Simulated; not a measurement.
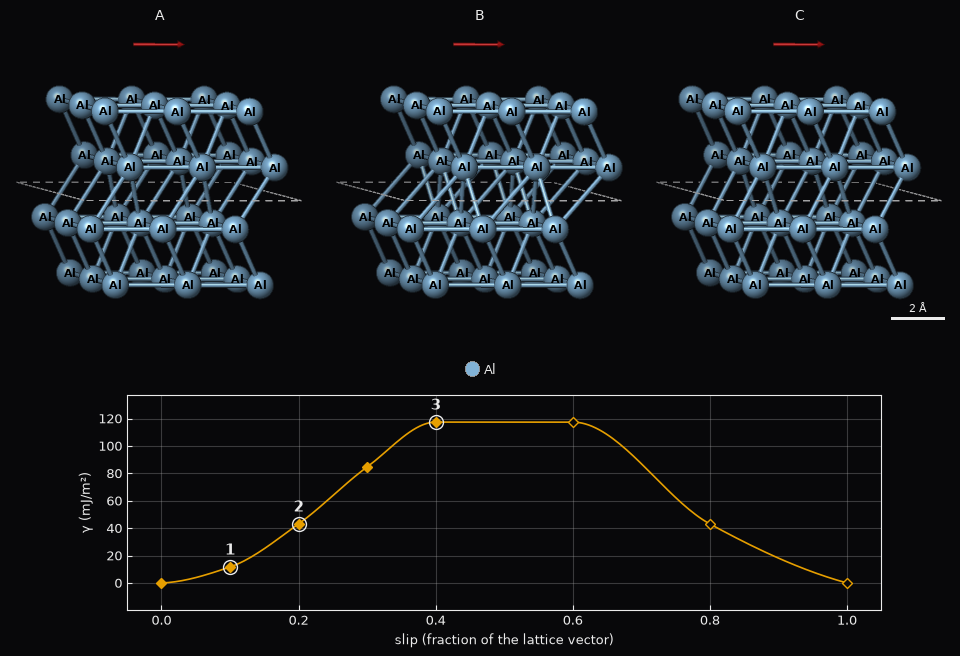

A crystal of Al (Im-3m): the crystal above a cut along the (0 1 1) plane of the conventional cell (between a plane of Al below and one of Al above, 2.25 Å apart) is slid rigidly by fractions of an in-plane lattice vector 2.76 Å long (a generalised stacking fault). One cut stands in each cell, which starts 9.0 Å high; nothing is relaxed, and the dashed outline marks the cut, the arrow on top the direction of slip. The frames are shuffled; the numbered points of the plot belong to them. Hollow markers are points alike by symmetry, not computed again. The picture is a ball-and-stick view of the layers on both sides of the cut, seen from the side, nearly along the cut plane.

Theory: DFT r2SCAN, scalar-relativistic, plane waves, PAW. Settings: plane-wave cutoff 500 eV; k-point mesh 22 × 22 × 7; occupations gaussian; smearing width 0.15 eV; no spin polarisation. Energies (free energies at the smearing named) are counted from the relaxed crystal.

> Match the frames to the points.

Point 1 is frame C (the slip 0.10, 11.7 mJ/m²); 2 is frame A (the slip 0.20, 43.1 mJ/m²); 3 is frame B (the slip 0.40, 117.4 mJ/m²). The curve starts and ends at zero, since a full lattice vector restores the crystal. Its highest computed point is 117.4 mJ/m² at slip 0.40 and 0.60. The points are too sparse to place its extrema closely. Relaxation across the fault would lower the values.

Time and hardware: 5 of the runs behind this (r2SCAN single point; inputs of 4 atoms) took 33 s to 2 min of wall time each (median 84 s), on 2 threads of Arm Neoverse V2. Launch command: `dft run input.yaml --threads 2 --pin off --max-ram 5120MiB --backend cpu --events-out ev --progress --plain --runs-dir out`. The hosts were shared, and the program was a development build.
